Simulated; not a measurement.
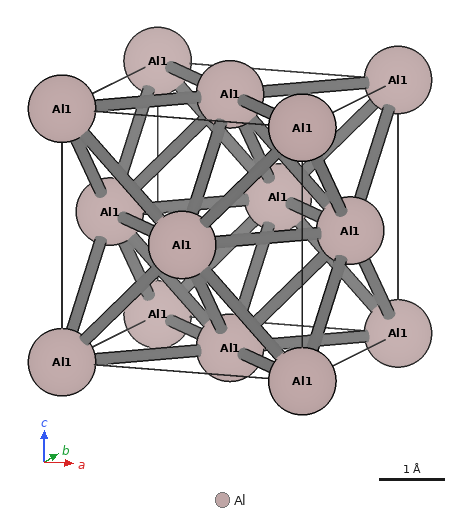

Reference structure: crystalline Al (set up in Fm-3m). The picture is a ball-and-stick view of the conventional cell (4 times the calculation's cell), seen slightly off an axis. Lengths and directions refer to the drawn axes.

All numbers below come from an electronic-structure code, DFT PBEsol, scalar-relativistic, plane waves, PAW. Set-up: plane-wave cutoff 420 eV; k-point mesh 18 × 18 × 18; occupations gaussian; smearing width 0.1 eV; no spin polarisation.

Now this is done to it. All lengths are scaled by −3.1 % (volume −9.0 %), the atoms keeping their fractional coordinates. No relaxation follows.

Input
```yaml
crystal:
  lattice:
    - [0.0, 1.9456568277, 1.9456568277]
    - [1.9456568277, 0.0, 1.9456568277]
    - [1.9456568277, 1.9456568277, 0.0]
  atoms:
    - { symbol: Al, position: [0.0, 0.0, 0.0] }
basis:
  ecutwfc: 420
kpoints:
  mp_grid: { grid: [18, 18, 18] }
hamiltonian:
  xc: pbesol
scf:
  occupations: { method: gaussian, width: 0.1 }
output:
  forces: true
  stress: true
  eigenvalues: true
  write_density: true
  write_potential: true
  elf: true
  volumetric_format: npy
```

Command:
```bash
dft run input.yaml --threads 1 --pin off --max-ram 2560MiB --backend cpu --events-out ev --progress --plain --runs-dir out
```

What does the calculation give for the changed structure?

The energy rises by 38.8 meV per atom. Pressure: 0.0 GPa before, 9.4 GPa after. All forces vanish by symmetry. Among the bonded contacts that change: Al–Al 2.839 → 2.752 Å. The space group stays Fm-3m (No. 225).

The changed structure in the same view:

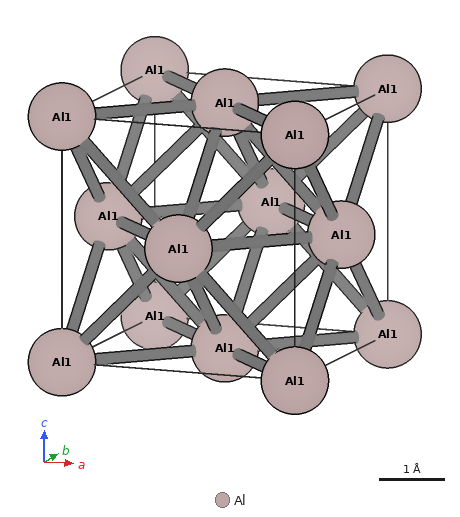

Time and hardware: of two timed runs behind this (PBEsol single point), the shorter took 2.2 s of wall time and the longer 7.3 s, on one thread of Arm Neoverse V1. The hosts were shared, so the times are rough. The program was a development build.
